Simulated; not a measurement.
**Geometry relaxation, with input and output: TaN (part 1 of 3)**

- system: TaN (slab, 24 atoms in the cell)
- method: DFT PBE, scalar-relativistic, plane waves, PAW, no spin polarisation

The structure derives from an entry of the Crystallography Open Database. The input holds or restrains some coordinates. It belongs to a series of runs on one base structure; here: clean slab, lower planes held. Figures and captions count atoms from 1; the log counts them from 0 in places.

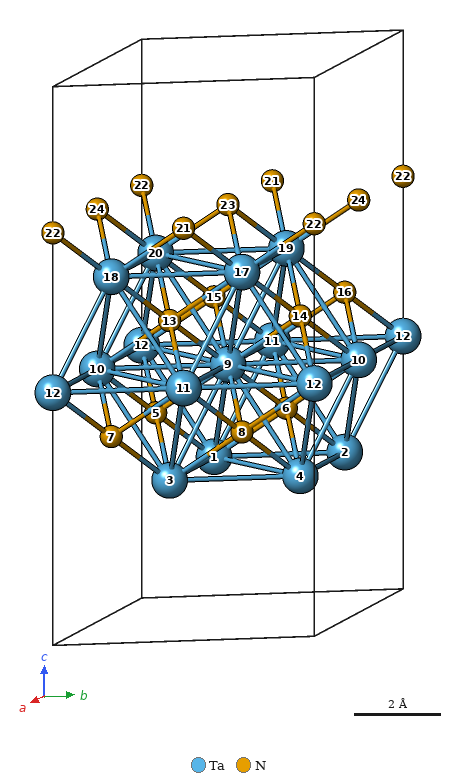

The input geometry (ball-and-stick view of the cell of the calculation, with the vacuum cut short, seen slightly off an axis; atoms are numbered from 1 in the order of the input). Near neighbours in the crystal (not all of them lie inside the picture): Ta has 3 N at 2.21 Å and 9 Ta at 3.12 Å; N has 6 Ta at 2.21 Å; Ta has 6 N at 2.21 Å and 12 Ta at 3.12 Å; Ta has 6 N at 2.21 Å and 9 Ta at 3.12 Å; N has 3 Ta at 2.21 Å.

**Summary**

- outcome: converged under the restraints of the input
- electrons treated: 216
- free energy: −123807.3747 eV
- work function, top face: 5.53 eV
- work function, bottom face: 5.00 eV
- Fermi energy: 3.741 eV
- gap on the k-point mesh: none (metallic)
- final volume: 756.22 Å³
- work function (upper face): 5.53 eV
- largest force (length of the vector) at the end, held atoms and coordinates included: 0.705 eV/Å
- hardware: 4 threads of Arm Neoverse V1, 24 GiB of memory available, shared host
- wall time: 68 s (CPU time 3.6 min)
- peak memory: 1.7 GiB

**Remarks**

Spin–orbit coupling is left out, which matters for Ta.

**Input**
```yaml
crystal:
  lattice:
    - [6.246962505, 0.0, 0.0]
    - [-3.1234812525, 5.4100282258, 0.0]
    - [0.0, 0.0, 22.3757794081]
  atoms:
    - { symbol: Ta, position: [0.1666666667, 0.3333333333, 0.3575294453] }
    - { symbol: Ta, position: [0.1666666667, 0.8333333333, 0.3575294453] }
    - { symbol: Ta, position: [0.6666666667, 0.3333333333, 0.3575294453] }
    - { symbol: Ta, position: [0.6666666667, 0.8333333333, 0.3575294453] }
    - { symbol: "N", position: [0.3333333333, 0.1666666667, 0.4145176672] }
    - { symbol: "N", position: [0.3333333333, 0.6666666667, 0.4145176672] }
    - { symbol: "N", position: [0.8333333333, 0.1666666667, 0.4145176672] }
    - { symbol: "N", position: [0.8333333333, 0.6666666667, 0.4145176672] }
    - { symbol: Ta, position: [0.5, 0.5, 0.4715058891] }
    - { symbol: Ta, position: [0.5, 0.0, 0.4715058891] }
    - { symbol: Ta, position: [0.0, 0.5, 0.4715058891] }
    - { symbol: Ta, position: [0.0, 0.0, 0.4715058891] }
    - { symbol: "N", position: [0.6666666667, 0.3333333333, 0.5284941109] }
    - { symbol: "N", position: [0.6666666667, 0.8333333333, 0.5284941109] }
    - { symbol: "N", position: [0.1666666667, 0.3333333333, 0.5284941109] }
    - { symbol: "N", position: [0.1666666667, 0.8333333333, 0.5284941109] }
    - { symbol: Ta, position: [0.8333333333, 0.6666666667, 0.5854823328] }
    - { symbol: Ta, position: [0.8333333333, 0.1666666667, 0.5854823328] }
    - { symbol: Ta, position: [0.3333333333, 0.6666666667, 0.5854823328] }
    - { symbol: Ta, position: [0.3333333333, 0.1666666667, 0.5854823328] }
    - { symbol: "N", position: [0.0, 0.5, 0.6424705547] }
    - { symbol: "N", position: [0.0, 0.0, 0.6424705547] }
    - { symbol: "N", position: [0.5, 0.5, 0.6424705547] }
    - { symbol: "N", position: [0.5, 0.0, 0.6424705547] }
basis:
  ecutwfc: 420
kpoints:
  mp_grid: { grid: [4, 4, 1] }
hamiltonian:
  xc: pbe
scf:
  occupations: { method: gaussian, width: 0.1 }
output:
  forces: true
  eigenvalues: true
relax:
  adjacent_minimum: "off"
  f_tol: 0.03
  max_steps: 70
  constraints: [{ sites: [0, 1, 2, 3, 4, 5, 6, 7, 8, 9, 10, 11] }]
efield:
  axis: 3
  dipole_correction: true
  ramp_width: 0.04
```

Run as:
```bash
dft run input.yaml --threads 4 --pin off --max-ram 10240MiB --backend cpu --events-out ev --progress --plain --runs-dir out
```

**Output**
```
Engine: dft, aarch64-unknown-linux-gnu
Pseudopotentials: kind: paw
Pseudopotential: Ta, paw, valence charge 13, recommended cutoff 420 eV (normal), Ta.paw
Pseudopotential: N, paw, valence charge 5, recommended cutoff 420 eV (normal), N.paw
Functional definition: PBE
  parameter kappa = 0.804
  parameter beta = 0.06672455060314922
  exchange = pbe_x(kappa = kappa, mu = beta*pi^2/3)
  correlation = pbe_c(beta = beta)
Crystal: 24 atoms, lattice volume = 756.217 Å³
Basis set: ecut = 420 eV, 14799 PW (Γ), exchange–correlation on 90×90×300 points (8 copies of the dense FFT grid, shifted against one another)
Bands: 132, of which v1, the nominal top of the filled ones, is band 108 counted from 1 (107 counted from 0)
Symmetry: 24 space group operations
Space group: P3m1 (ITA 156), of the structure as read, at distance tolerance 9.1e-5 Å
k-points: 4 of 16 (time reversal used)
Non-local potential: Ta, projectors of the file, l = 0: 3, l = 1: 2, l = 2: 2, l = 3: 1
Non-local potential: N, projectors of the file, l = 0: 2, l = 1: 2, l = 2: 1
PAW form: soft (Blöchl's): semilocal exchange-correlation on the pseudo side does not see the compensation charge
PAW one-centre angular grid: Ta, 590 points (default); XC on 64 Gauss nodes
PAW one-centre angular grid: N, 110 points (default); XC on 64 Gauss nodes
Initial density: superposition of atomic densities (neutral atoms: chi_scale 0, normalization atom), corrected by the library's trained network
Initial wavefunctions: pseudopotential atomic-orbital guess
Functional: x = pbe(κ = 0.804, μ = 0.2195149727645171), c = pbe(β = 0.06672455060314922)
SCF iter   1: F=—  HF=-123803.878963 eV  |F-HF|=—  |Δ(HF+E_count)|=         —  Δρ=9.59e-3  dr2=9.88e0  ethr=1.77e-3  p=-0.164 e·Å  D=-3.93e-2 V/Å  ΔV_dip=0.88 eV  dr2_dipole=5.07e0  V_vac-E_F(+/−)=6.42/5.54 eV  ⟨swp⟩=8.8  Hψ=2579  notcnv=0
efield: sawtooth ramp at fractional position 0.9800 (placed from the atoms, in the widest stretch of the axis that holds none; the zero of the levels goes with the place), width 0.0400; the density the first Hamiltonian is built on has a dipole p = -0.164 e·Å; the dipole correction subtracts the counter field D = -3.93e-2 V/Å, which shifts the + side's vacuum level by +0.88 eV against the − side's; the planar-averaged density in the ramp window peaks in size at 2.9e-5 e/Å³
preconditioner: auto → LDOS  [metal: Δε(μ)=0.005 eV  Ē_g=8.329 eV  σ=0.100 eV  W_gap=0.03  n_scr=134 (ndim 8)  ℏωp=14.8 eV  f_vac=0.565  D(μ)=15.65/eV (n_scr^D=78)  β→1.0]
SCF iter   2: F=—  HF=-123803.493683 eV  |F-HF|=—  |Δ(HF+E_count)|=   3.85e-1  Δρ=5.51e-3  dr2=5.14e-1  ethr=1.77e-3  p=-0.486 e·Å  D=-1.16e-1 V/Å  ΔV_dip=2.60 eV  dr2_dipole=2.63e-4  V_vac-E_F(+/−)=7.66/5.06 eV  ⟨swp⟩=2.0  Hψ=730  notcnv=0  defer=60
SCF iter   3: F=—  HF=-123803.436302 eV  |F-HF|=—  |Δ(HF+E_count)|=   5.74e-2  Δρ=1.44e-3  dr2=6.57e-2  ethr=2.38e-4  p=-0.439 e·Å  D=-1.05e-1 V/Å  ΔV_dip=2.35 eV  dr2_dipole=3.23e-2  V_vac-E_F(+/−)=7.42/5.07 eV  ⟨swp⟩=2.8  Hψ=922  notcnv=0  defer=61
SCF iter   4: F=—  HF=-123803.433755 eV  |F-HF|=—  |Δ(HF+E_count)|=   2.55e-3  Δρ=4.42e-4  dr2=1.37e-2  ethr=3.04e-5  p=-0.451 e·Å  D=-1.08e-1 V/Å  ΔV_dip=2.41 eV  dr2_dipole=7.06e-3  V_vac-E_F(+/−)=7.45/5.04 eV  ⟨swp⟩=1.5  Hψ=550  notcnv=0  defer=61
SCF iter   5: F=—  HF=-123803.433183 eV  |F-HF|=—  |Δ(HF+E_count)|=   5.72e-4  Δρ=9.20e-5  dr2=6.90e-4  ethr=6.32e-6  p=-0.457 e·Å  D=-1.09e-1 V/Å  ΔV_dip=2.45 eV  dr2_dipole=3.69e-4  V_vac-E_F(+/−)=7.47/5.02 eV  ⟨swp⟩=1.8  Hψ=562  notcnv=0  defer=58
SCF iter   6: F=—  HF=-123803.433265 eV  |F-HF|=—  |Δ(HF+E_count)|=   8.24e-5  Δρ=4.14e-5  dr2=4.87e-5  ethr=3.19e-7  p=-0.460 e·Å  D=-1.10e-1 V/Å  ΔV_dip=2.46 eV  dr2_dipole=2.00e-7  V_vac-E_F(+/−)=7.48/5.01 eV  ⟨swp⟩=3.0  Hψ=847  notcnv=0  defer=58
SCF iter   7: F=-123803.433263 eV  HF=-123803.433267 eV  |F-HF|=4.17e-6  |Δ(HF+E_count)|=   2.21e-6  Δρ=1.45e-5  dr2=3.91e-6  ethr=1.04e-8  p=-0.459 e·Å  D=-1.10e-1 V/Å  ΔV_dip=2.46 eV  dr2_dipole=1.41e-6  V_vac-E_F(+/−)=7.47/5.02 eV  ⟨swp⟩=17.0  Hψ=2974  notcnv=0
SCF 1 converged in 7 iterations: F = -123803.433263 eV  dr2 = 3.91e-6
  greatest PAW one-centre occupation: 0.999 electrons in one spin orbital (limit 2), on the Ta atom at site 11 (counted from 0), in its partial waves of l = 0
relax step   1: F+E_penalty+E_count = -123803.43326316 eV  Δ(F+E_penalty+E_count) = +0.000e0 eV  max|allowed force component| = 5.435e0 eV/Å  Δτ_max = 0.0000 Å  (7 SCF iters, dr2 threshold 2.25e-5 eV, accepted)
Initial density: handed on by an earlier stage of this run
Initial wavefunctions: those handed on with the density
SCF iter   1: F=—  HF=-123808.305285 eV  |F-HF|=—  |Δ(HF+E_count)|=         —  Δρ=1.82e-2  dr2=8.70e0  ethr=3.10e-3  p=-0.459 e·Å  D=-1.10e-1 V/Å  ΔV_dip=2.46 eV  dr2_dipole=3.45e0  V_vac-E_F(+/−)=7.34/4.88 eV  ⟨swp⟩=6.5  Hψ=1492  notcnv=0  defer=45
efield: sawtooth ramp at fractional position 0.9800 (handed on by an earlier solve), width 0.0400; the density the first Hamiltonian is built on has a dipole p = -0.459 e·Å; the dipole correction subtracts the counter field D = -1.10e-1 V/Å, which shifts the + side's vacuum level by +2.46 eV against the − side's; the planar-averaged density in the ramp window peaks in size at 1.7e-6 e/Å³
preconditioner: auto → LDOS  [metal: Δε(μ)=0.045 eV  Ē_g=8.520 eV  σ=0.100 eV  W_gap=0.25  n_scr=134 (ndim 8)  ℏωp=14.8 eV  f_vac=0.568  D(μ)=27.28/eV (n_scr^D=228)  β→1.0]
SCF iter   2: F=—  HF=-123807.374975 eV  |F-HF|=—  |Δ(HF+E_count)|=   9.30e-1  Δρ=8.40e-3  dr2=2.40e0  ethr=3.10e-3  p=-0.171 e·Å  D=-4.08e-2 V/Å  ΔV_dip=0.91 eV  dr2_dipole=8.10e-1  V_vac-E_F(+/−)=5.94/5.03 eV  ⟨swp⟩=2.2  Hψ=854  notcnv=0  defer=59
SCF iter   3: F=—  HF=-123807.329734 eV  |F-HF|=—  |Δ(HF+E_count)|=   4.52e-2  Δρ=2.79e-3  dr2=8.17e-1  ethr=1.11e-3  p=-0.170 e·Å  D=-4.08e-2 V/Å  ΔV_dip=0.91 eV  dr2_dipole=3.51e-1  V_vac-E_F(+/−)=5.95/5.04 eV  ⟨swp⟩=2.0  Hψ=710  notcnv=0  defer=61
SCF iter   4: F=—  HF=-123807.299481 eV  |F-HF|=—  |Δ(HF+E_count)|=   3.03e-2  Δρ=1.13e-3  dr2=1.13e-2  ethr=3.78e-4  p=-0.105 e·Å  D=-2.50e-2 V/Å  ΔV_dip=0.56 eV  dr2_dipole=4.55e-4  V_vac-E_F(+/−)=5.63/5.07 eV  ⟨swp⟩=2.2  Hψ=601  notcnv=0  defer=61
SCF iter   5: F=—  HF=-123807.299465 eV  |F-HF|=—  |Δ(HF+E_count)|=   1.58e-5  Δρ=4.08e-4  dr2=5.27e-3  ethr=5.23e-6  p=-0.127 e·Å  D=-3.05e-2 V/Å  ΔV_dip=0.68 eV  dr2_dipole=1.48e-3  V_vac-E_F(+/−)=5.72/5.04 eV  ⟨swp⟩=3.8  Hψ=883  notcnv=0  defer=57
SCF iter   6: F=—  HF=-123807.299322 eV  |F-HF|=—  |Δ(HF+E_count)|=   1.43e-4  Δρ=1.16e-4  dr2=5.83e-4  ethr=2.44e-6  p=-0.131 e·Å  D=-3.12e-2 V/Å  ΔV_dip=0.70 eV  dr2_dipole=1.38e-4  V_vac-E_F(+/−)=5.73/5.03 eV  ⟨swp⟩=2.0  Hψ=584  notcnv=0  defer=57
SCF iter   7: F=-123807.299316 eV  HF=-123807.299323 eV  |F-HF|=6.93e-6  |Δ(HF+E_count)|=   1.09e-6  Δρ=2.74e-5  dr2=1.07e-5  ethr=4.63e-8  p=-0.132 e·Å  D=-3.16e-2 V/Å  ΔV_dip=0.71 eV  dr2_dipole=1.98e-6  V_vac-E_F(+/−)=5.73/5.02 eV  ⟨swp⟩=16.0  Hψ=3344  notcnv=0
SCF 2 converged in 7 iterations: F = -123807.299316 eV  dr2 = 1.07e-5
  greatest PAW one-centre occupation: 0.999 electrons in one spin orbital (limit 2), on the Ta atom at site 19 (counted from 0), in its partial waves of l = 0
relax step   2: F+E_penalty+E_count = -123807.29931588 eV  Δ(F+E_penalty+E_count) = -3.866e0 eV  max|allowed force component| = 6.157e-1 eV/Å  Δτ_max = 0.1948 Å  (7 SCF iters, dr2 threshold 1.00e-4 eV, accepted)
iter 1 solved again at ethr=1.58e-4 eV; its pass at ethr=3.10e-3 eV (dr2=3.41e-1 eV) is discarded
SCF iter   1: F=—  HF=-123807.436298 eV  |F-HF|=—  |Δ(HF+E_count)|=         —  Δρ=4.89e-3  dr2=3.62e-1  ethr=1.58e-4  p=-0.132 e·Å  D=-3.16e-2 V/Å  ΔV_dip=0.71 eV  dr2_dipole=1.85e-2  V_vac-E_F(+/−)=5.75/5.04 eV  ⟨swp⟩=2.0  Hψ=1619  notcnv=0  defer=55
efield: sawtooth ramp at fractional position 0.9800 (handed on by an earlier solve), width 0.0400; the density the first Hamiltonian is built on has a dipole p = -0.132 e·Å; the dipole correction subtracts the counter field D = -3.16e-2 V/Å, which shifts the + side's vacuum level by +0.71 eV against the − side's; the planar-averaged density in the ramp window peaks in size at 2.0e-6 e/Å³
preconditioner: auto → LDOS  [metal: Δε(μ)=0.044 eV  Ē_g=8.552 eV  σ=0.100 eV  W_gap=0.24  n_scr=134 (ndim 8)  ℏωp=14.8 eV  f_vac=0.573  D(μ)=29.33/eV (n_scr^D=252)  β→1.0]
SCF iter   2: F=—  HF=-123807.376677 eV  |F-HF|=—  |Δ(HF+E_count)|=   5.96e-2  Δρ=2.82e-3  dr2=5.13e-2  ethr=1.58e-4  p=-0.107 e·Å  D=-2.56e-2 V/Å  ΔV_dip=0.57 eV  dr2_dipole=9.54e-4  V_vac-E_F(+/−)=5.58/5.00 eV  ⟨swp⟩=2.5  Hψ=718  notcnv=0  defer=55
SCF iter   3: F=—  HF=-123807.365433 eV  |F-HF|=—  |Δ(HF+E_count)|=   1.12e-2  Δρ=6.30e-4  dr2=1.68e-2  ethr=2.38e-5  p=-0.109 e·Å  D=-2.61e-2 V/Å  ΔV_dip=0.58 eV  dr2_dipole=1.46e-3  V_vac-E_F(+/−)=5.59/5.01 eV  ⟨swp⟩=3.0  Hψ=916  notcnv=0  defer=55
SCF iter   4: F=—  HF=-123807.364140 eV  |F-HF|=—  |Δ(HF+E_count)|=   1.29e-3  Δρ=3.02e-4  dr2=4.59e-3  ethr=7.77e-6  p=-0.104 e·Å  D=-2.49e-2 V/Å  ΔV_dip=0.56 eV  dr2_dipole=3.71e-4  V_vac-E_F(+/−)=5.56/5.00 eV  ⟨swp⟩=1.2  Hψ=540  notcnv=0  defer=55
SCF iter   5: F=—  HF=-123807.363975 eV  |F-HF|=—  |Δ(HF+E_count)|=   1.66e-4  Δρ=5.88e-5  dr2=1.11e-4  ethr=2.13e-6  p=-0.101 e·Å  D=-2.41e-2 V/Å  ΔV_dip=0.54 eV  dr2_dipole=3.20e-5  V_vac-E_F(+/−)=5.54/5.00 eV  ⟨swp⟩=2.0  Hψ=644  notcnv=0  defer=55
SCF iter   6: F=—  HF=-123807.363996 eV  |F-HF|=—  |Δ(HF+E_count)|=   2.17e-5  Δρ=2.45e-5  dr2=2.37e-5  ethr=1.10e-8  p=-0.101 e·Å  D=-2.42e-2 V/Å  ΔV_dip=0.54 eV  dr2_dipole=8.97e-6  V_vac-E_F(+/−)=5.54/5.00 eV  ⟨swp⟩=14.2  Hψ=3253  notcnv=0
SCF iter   7: F=-123807.363994 eV  HF=-123807.363997 eV  |F-HF|=2.98e-6  |Δ(HF+E_count)|=   4.19e-7  Δρ=1.29e-5  dr2=3.68e-6  ethr=1.10e-8  p=-0.101 e·Å  D=-2.42e-2 V/Å  ΔV_dip=0.54 eV  dr2_dipole=1.22e-6  V_vac-E_F(+/−)=5.54/5.00 eV  ⟨swp⟩=5.2  Hψ=1912  notcnv=0
SCF 3 converged in 7 iterations: F = -123807.363994 eV  dr2 = 3.68e-6
relax step   3: F+E_penalty+E_count = -123807.36399374 eV  Δ(F+E_penalty+E_count) = -6.468e-2 eV  max|allowed force component| = 1.283e-1 eV/Å  Δτ_max = 0.0804 Å  (7 SCF iters, dr2 threshold 2.37e-5 eV, accepted)
```
